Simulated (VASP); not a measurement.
## Cu: a changed input and its effect

System: Cu (P6₃/mmc, 4 atoms in the cell).
Method of run 1: Kohn-Sham DFT of a periodic cell, r2SCAN with rVV10, VASP PAW PBE potentials, recommended, no spin polarisation (VASP 6.6.1).

The structure derives from a Materials Project entry. 

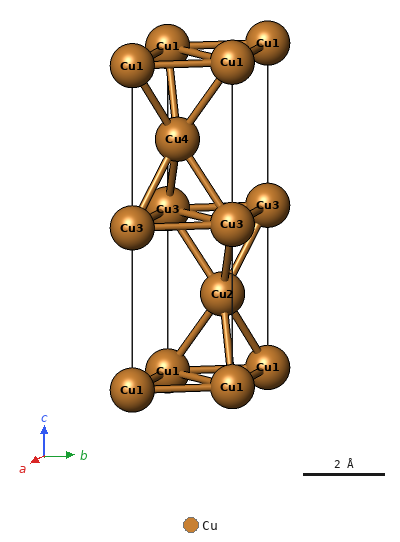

Figure 1. The starting structure (ball-and-stick view of the cell of the calculation, seen slightly off an axis; atoms are numbered from 1 in the order of the input). An atom can appear more than once, as a periodic image. Near neighbours in the periodic cell (some may lie outside the picture): Cu has 12 Cu at 2.53 Å.

**INCAR, run 1**
```
SYSTEM = Cu
  PREC = Accurate
  ENCUT = 600
  EDIFF = 1E-7
  ISMEAR = 0
  SIGMA = 0.1
  LREAL = .False.
  LASPH = .True.
  NELM = 100
  ALGO = Normal
  ISIF = 3
  LWAVE = .False.
  LCHARG = .False.
  METAGGA = R2SCAN
  LMIXTAU = .True.
  LUSE_VDW = .True.
  IVDW_NL = 2
  BPARAM = 11.95
  CPARAM = 0.0093
  IBRION = 2
  NSW = 90
  EDIFFG = -0.005
```

**KPOINTS, run 1**
```
regular mesh
0
Gamma
  18 18 6
  0 0 0
```

**POSCAR, run 1**
```
Cu
1.0
    2.5307640300      0.0000000000      0.0000000000
   -1.2653820100      2.1917059400      0.0000000000
    0.0000000000      0.0000000000      8.2618150800
Cu
4
Direct
    0.0000000000      0.0000000000      0.0000000000
    0.3333333300      0.6666666700      0.2500000000
    0.0000000000      0.0000000000      0.5000000000
    0.6666666700      0.3333333300      0.7500000000
```

Launched with:
```bash
cat potpaw_PBE.64/Cu/POTCAR > POTCAR
mpirun -np 1 vasp_std > vasp.out
```

Hardware: 1 thread of Intel Xeon (Granite Rapids), 64 GiB of memory available, shared host.

**OSZICAR and lines of OUTCAR (run 1)**
```
N       E                     dE             d eps       ncg     rms          rms(c)
DAV:   1     0.322987035259E+03    0.32299E+03   -0.23144E+04  8048   0.351E+03
DAV:   2    -0.227320995443E+02   -0.34572E+03   -0.33938E+03  7696   0.467E+02
DAV:   3    -0.518125148530E+02   -0.29080E+02   -0.27795E+02  8090   0.201E+02
DAV:   4    -0.524761314506E+02   -0.66362E+00   -0.66199E+00  8742   0.400E+01
DAV:   5    -0.524851759510E+02   -0.90445E-02   -0.90435E-02 10034   0.437E+00    0.160E+01
DAV:   6    -0.462620490643E+02    0.62231E+01   -0.53518E+01  7948   0.163E+02    0.875E+00
DAV:   7    -0.421565525859E+02    0.41055E+01   -0.72529E+00  8268   0.596E+01    0.844E-01
[...]
   3 F= -.42130675E+02 E0= -.42127240E+02  d E =-.133866E-02
       N       E                     dE             d eps       ncg     rms          rms(c)
DAV:   1    -0.421308496398E+02   -0.17510E-03   -0.26331E-03  7728   0.108E+00    0.107E-01
DAV:   2    -0.421306834978E+02    0.16614E-03   -0.13431E-03  7902   0.812E-01    0.343E-02
DAV:   3    -0.421306663965E+02    0.17101E-04   -0.19597E-04  7848   0.309E-01    0.144E-02
DAV:   4    -0.421306721440E+02   -0.57474E-05   -0.45273E-06 11944   0.529E-02    0.230E-03
DAV:   5    -0.421306730298E+02   -0.88587E-06   -0.87830E-07  9830   0.427E-02    0.299E-04
DAV:   6    -0.421306726365E+02    0.39330E-06   -0.38334E-07  6508   0.782E-03    0.498E-04
DAV:   7    -0.421306725652E+02    0.71379E-07   -0.39561E-08  3906   0.338E-03
   4 F= -.42130673E+02 E0= -.42127239E+02  d E =-.133665E-02
[... from OUTCAR:]
  free energy    TOTEN  =       -42.13067257 eV
  energy without entropy =      -42.12380449  energy(sigma->0) =      -42.12723853
 E-fermi :   7.8082     XC(G=0): -14.0317     alpha+bet :-13.9488
  free  energy   TOTEN  =       -42.1306725652 eV
  energy  without entropy=      -42.1238044871  energy(sigma->0) =      -42.12723853
```

For run 2 the input was changed thus:
```diff
-  LUSE_VDW = .True.
-  IVDW_NL = 2
-  BPARAM = 11.95
-  CPARAM = 0.0093
```

What does this change do to the results?

The total energies belong to different models, so their difference says nothing on which is more stable or more accurate. The volume per atom goes from 11.37 to 11.49 Å³. The SCF takes 46 iterations over all geometry steps against 51.

**OSZICAR and lines of OUTCAR (run 2)**
```
N       E                     dE             d eps       ncg     rms          rms(c)
DAV:   1     0.321763485950E+03    0.32176E+03   -0.23159E+04  8048   0.352E+03
DAV:   2    -0.237411027868E+02   -0.34550E+03   -0.33917E+03  7702   0.467E+02
DAV:   3    -0.527995209287E+02   -0.29058E+02   -0.27776E+02  8074   0.200E+02
DAV:   4    -0.534621853596E+02   -0.66266E+00   -0.66107E+00  8716   0.400E+01
DAV:   5    -0.534712220489E+02   -0.90367E-02   -0.90357E-02 10018   0.437E+00    0.157E+01
DAV:   6    -0.473477435234E+02    0.61235E+01   -0.51356E+01  7952   0.160E+02    0.855E+00
DAV:   7    -0.433121068459E+02    0.40356E+01   -0.69344E+00  8262   0.584E+01    0.834E-01
[...]
   3 F= -.43289329E+02 E0= -.43285913E+02  d E =-.290260E-03
       N       E                     dE             d eps       ncg     rms          rms(c)
DAV:   1    -0.432895051949E+02   -0.17653E-03   -0.26882E-03  7714   0.109E+00    0.107E-01
DAV:   2    -0.432893370697E+02    0.16813E-03   -0.13753E-03  7900   0.818E-01    0.349E-02
DAV:   3    -0.432893198519E+02    0.17218E-04   -0.20268E-04  7862   0.313E-01    0.145E-02
DAV:   4    -0.432893256701E+02   -0.58182E-05   -0.47895E-06 11624   0.514E-02    0.228E-03
DAV:   5    -0.432893265664E+02   -0.89630E-06   -0.92819E-07  9948   0.420E-02    0.315E-04
DAV:   6    -0.432893261452E+02    0.42123E-06   -0.38246E-07  6502   0.812E-03    0.512E-04
DAV:   7    -0.432893260882E+02    0.57022E-07   -0.43779E-08  3922   0.367E-03
   4 F= -.43289326E+02 E0= -.43285910E+02  d E =-.287720E-03
[... from OUTCAR:]
  free energy    TOTEN  =       -43.28932609 eV
  energy without entropy =      -43.28249475  energy(sigma->0) =      -43.28591042
 E-fermi :   7.6885     XC(G=0): -13.9275     alpha+bet :-13.7941
  free  energy   TOTEN  =       -43.2893260882 eV
  energy  without entropy=      -43.2824947508  energy(sigma->0) =      -43.28591042
```

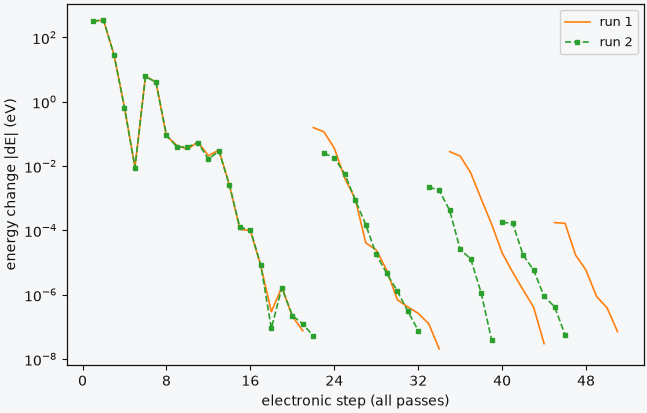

Figure 2. Convergence of the two runs: energy change |dE| against the electronic step. A break in a curve parts two SCF passes. Run 1 takes 51 steps in all, and run 2 takes 46.

**The two runs side by side**

```tsv
quantity	run 1	run 2
outcome	converged	converged
free energy per atom (eV)	−10.5327	−10.8223
energy per atom, smearing taken to zero (eV)	−10.5318	−10.8215
gap on the mesh (eV)	0.00	0.00
pressure (GPa)	−0.01	−0.02
volume per atom (Å³)	11.37	11.49
largest force (eV/Å)	0.000	0.000
SCF iterations	51	46
irreducible k-points	148	148
```

Of two timed runs behind this (inputs of 4 atoms), the shorter took 23 min of wall time and the longer 25 min, on one MPI rank of Intel Xeon 6975P-C (Granite Rapids). Among them: r2SCAN cell relaxation, 23 min. The machines were shared with other jobs.
